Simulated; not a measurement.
Given this structure:

```
Ni
1.0
     2.28757    0.00000    0.00000
    -1.14379    1.98109    0.00000
     0.00000    0.00000    6.14377
Ni
3
Cartesian
  0.0000 0.0000 0.0000
  1.1438 0.6604 2.0479
  0.0000 1.3207 4.0958
```

Question: Summarise the structure in words.

Answer: The element is nickel. It is rhombohedral (trigonal R), space group R-3m (No. 166). The cell holds three atoms. Each Ni atom is coordinated by twelve Ni in a distorted cuboctahedral arrangement at 2.29 to 2.44 Å. The bonds build a three-dimensional framework.

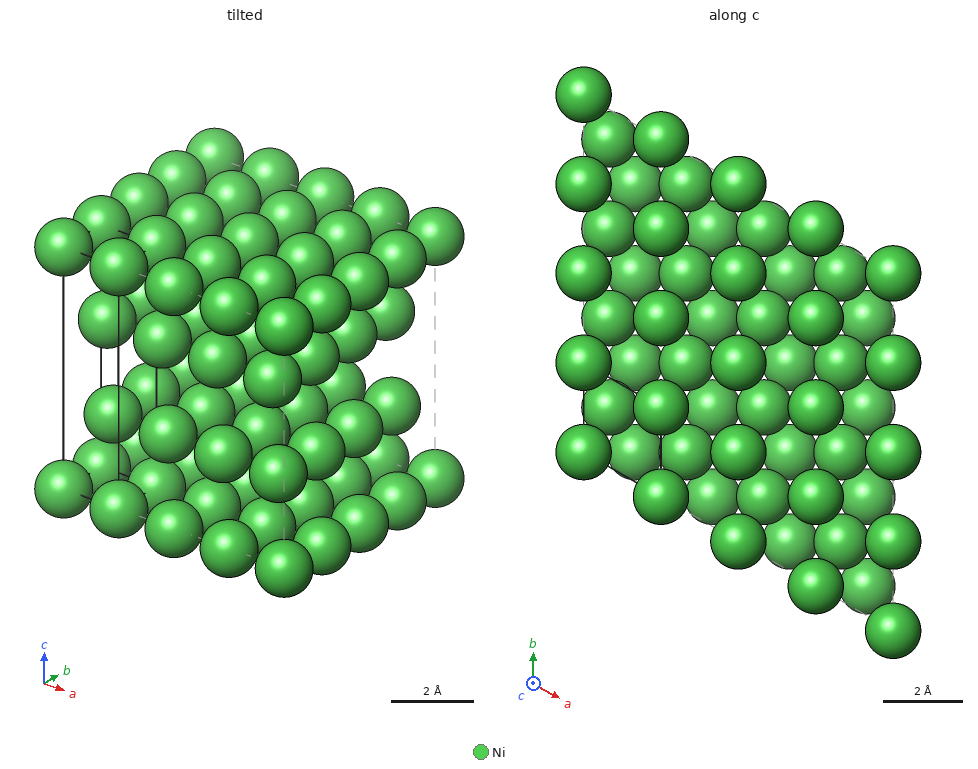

Spheres-only drawing of the structure, looking slightly off an axis and along the c axis. Shown are 4×4×1 repeats of the conventional unit cell, one of them outlined in solid lines. Colours: nickel green.

The structure comes from a structure based on an entry of the Materials Project. The cell was then strained or its atoms displaced on purpose. It was run through an electronic-structure code as a DFT input.

At this level of theory the cell isn't at rest (compressed, at 27 GPa), so its distances can differ from those at equilibrium, the more so the softer the solid.

Run time: a run of the LDA single point behind this (3 atoms in its input) needed 9.3 s of wall time on 4 threads of Intel Xeon 6975P-C (Granite Rapids), with a peak memory of 0.85 GiB. The host was shared with other jobs. The program was a development build.
